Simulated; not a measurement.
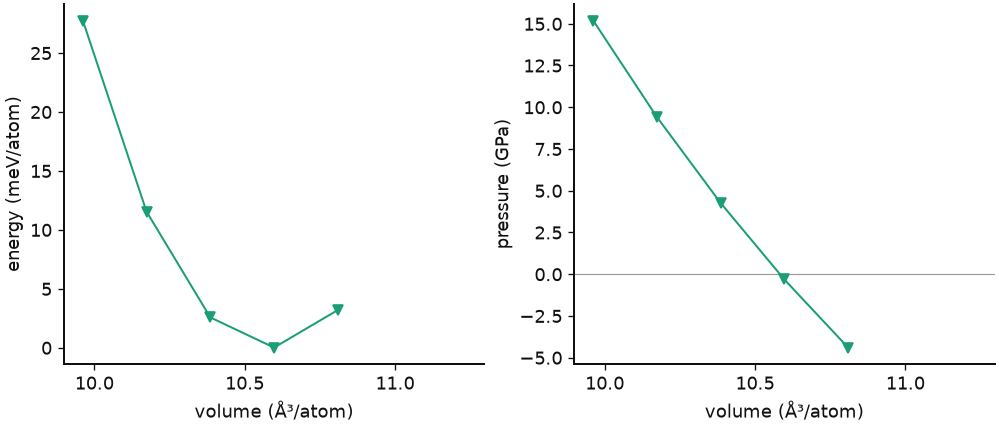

The plot gives the computed energy and pressure against volume for Ni, space group Im-3m (No. 229).

Cell as given: a = 2.397 Å, b = 2.397 Å, c = 2.397 Å, α = 109.47°, β = 109.47°, γ = 109.47°; 1 atom.

Computed with an electronic-structure code: plane-wave DFT, collinear spins; energies at scaled volumes of the given cell, shape and fractions fixed, counted from the fit's minimum, third-order Birch-Murnaghan fit. Level: r2SCAN, collinear spin.

- k mesh: 13×13×13
- occupations: Fermi–Dirac
- smearing width: 0.05 eV
- potentials: built-in PAW
- wave cutoff: 500 eV
- density cutoff: 2000 eV

The points at volume 11.02 Å³/atom and 11.23 Å³/atom are left out of the plot. What values does the calculation give there?

```json
{"volume (Å³/atom)": "11.02", "energy (meV/atom)": "11.45", "pressure (GPa)": "-8.03"}
{"volume (Å³/atom)": "11.23", "energy (meV/atom)": "24.24", "pressure (GPa)": "-11.25"}
```

Keep in mind: state may lie high.

Cost: the r2SCAN equation of state behind this took 27 s of wall time on 2 threads of AMD EPYC 7R13 (Zen 3). The host was shared with other jobs. The program was a development build.
